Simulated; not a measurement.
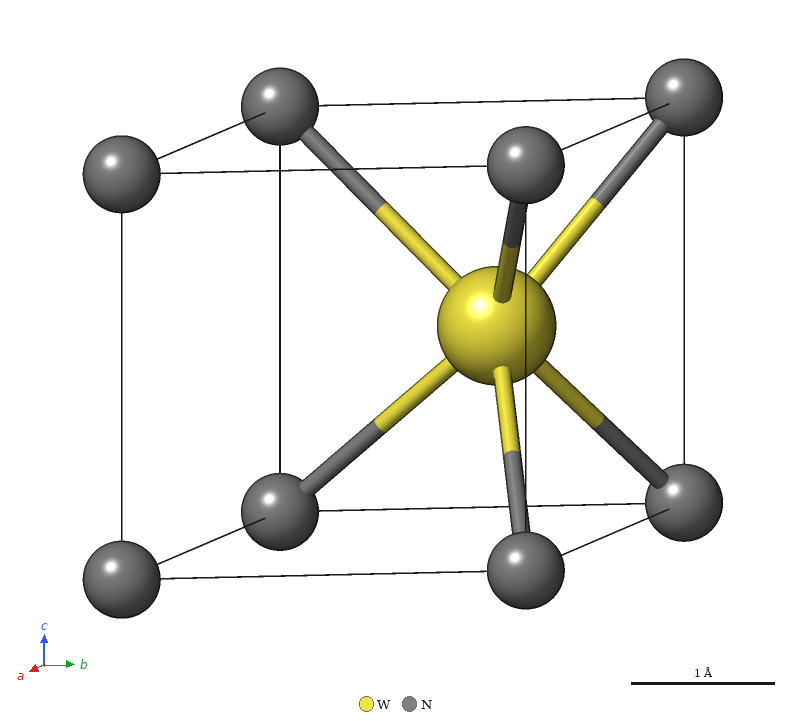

View slightly off an axis, drawn as a ball-and-stick model. Atoms at the boundary of the conventional unit cell (the box) are drawn once for each face, edge or corner they touch.

Cell dimensions are a = 2.85 Å, b = 2.85 Å, c = 2.89 Å, α = 90.00°, β = 90.00°, γ = 120.00°.

Work out the formula from the picture.

Answer. WN. The cell holds 1 W, 1 N, counting shared atoms by their share.

What is the Hermann-Mauguin symbol of the space group?

Answer. P-6m2 (No. 187), with W on 1d and N on 1a.

Which prototype does it follow?

Answer. Tungsten carbide (WC) type.

How do the bonded atoms link up through the crystal?

Answer. The bonds build a three-dimensional framework.

The initial geometry was a structure as deposited in the Crystallography Open Database. Atoms and cell were optimised with DFT r2SCAN, scalar-relativistic, plane waves, PAW.

Timing: the r2SCAN cell relaxation behind this (2 atoms in its input) needed 50 s of wall time on 2 threads of Arm Neoverse V2, with a peak memory of 0.49 GiB. The host was shared, so the time is rough. The program was a development build.
